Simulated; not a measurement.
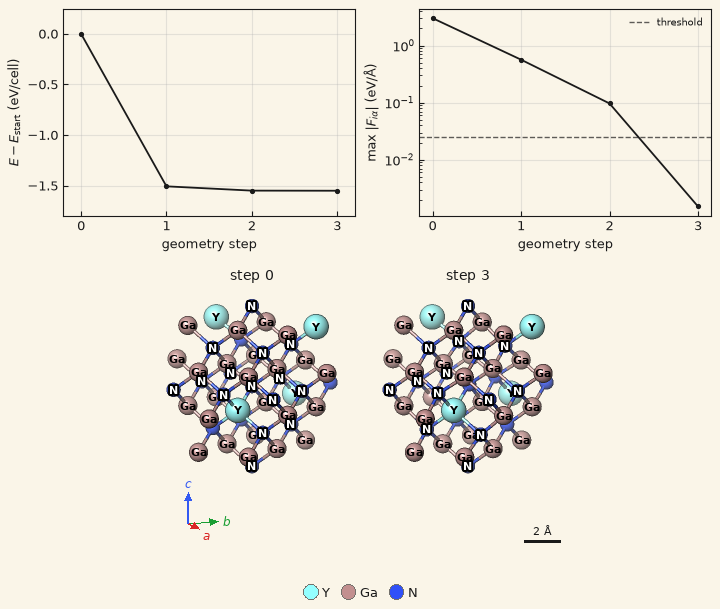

First and last geometry of a relaxation of a defect cell of composition YGa$_{7}$N$_{8}$, with the history of the run. Style: ball-and-stick. Shown: the atoms within 5.0 Å of the atom that moves most (axes of the conventional cell (4 times the calculation's cell) (origin shifted)), slightly off an axis. Lengths and directions refer to the drawn axes.

Case: Y on a Ga site (a), charge +0, atoms relaxed at the host's cell.

These are results of DFT PBE, scalar-relativistic, plane waves, PAW, not measurements. (plane-wave cutoff 420 eV; k-point mesh 4 × 4 × 4; occupations gaussian; smearing width 0.01 eV; no spin polarisation; atoms relaxed in a fixed cell; force threshold 0.025 eV/Å; at most 45 steps)

### Read the history and describe the run.

It converged. Over 3 geometry steps the energy falls by 1.549 eV per cell of the calculation. The largest force component goes from 3 to 0.0015 eV/Å. The largest moves, 0.15 Å, are those of N atoms. By element the largest moves are N 0.15 Å, Ga 0.02 Å. Y stays in place. The cell doesn't change. Near-neighbour distances that change, for instance: N–Y 1.970 → 2.123 Å, Ga–N 1.970 → 1.914 Å, Ga–N 1.970 → 1.978 Å. Bond angles that change, for instance: N–Ga–N 109.5° → 101.6°, Y–N–Ga 109.5° → 105.5°, Ga–N–Ga 109.5° → 113.1°. The run took 20 s on 4 threads of Arm Neoverse V1, with other jobs on the host, peak memory 0.69 GiB.

```
step  E − E(0), meV/atom  largest force component, eV/Å
   0                0.00                         3.0313
   1              -94.13                         0.5676
   2              -96.78                         0.0970
   3              -96.84                         0.0015
```

Limits of the set-up: the periodic images lie only 6.4 Å apart, so the values are limited by the cell's size.
